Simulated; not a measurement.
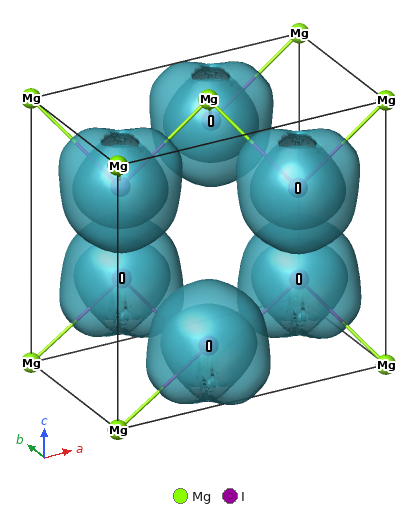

MgI2. Isosurface of the ELF at 0.7 (cyan), seen at an oblique angle. Core shells and regions of very low density are left out. Sticks mark near contacts.

Space group Cm; changed on purpose from its base cell (all I atoms moved +0.062 Å, as atom 2 towards its neighbour atom 3 (I) at 4.101 A).

The calculation used an electronic-structure code, DFT PBEsol, scalar-relativistic, plane waves, PAW.

Core electrons are frozen (PAW), and the valence fields are smoothed inside the atomic spheres.

Question: Describe the localisation domains.

Answer: The ELF exceeds this value in four regions wrapped around I (the valence shell of each), counted in one cell of 6 atoms. Regions shared between cells count once.

Values along some short contacts:
Mg–I (2.87 Å): the ELF peaks at about 0.85 in the valence shell of I, 1.3 Å from its nucleus, and falls to about 0.05 next to Mg; an ionic contact with no shared pair. Mg–I (2.92 Å): the ELF peaks at about 0.80 in the valence shell of I, 1.3 Å from its nucleus, and falls to about 0.05 next to Mg: a largely ionic contact.

Cost: the PBEsol single point behind this (3 atoms in its input) took 13 s on one thread of Arm Neoverse V2, with a peak memory of 0.37 GiB. Command: `dft run input.yaml --threads 1 --pin off --max-ram 2560MiB --backend cpu --events-out ev --progress --plain --runs-dir out`. The host was shared, and the program was a development build.
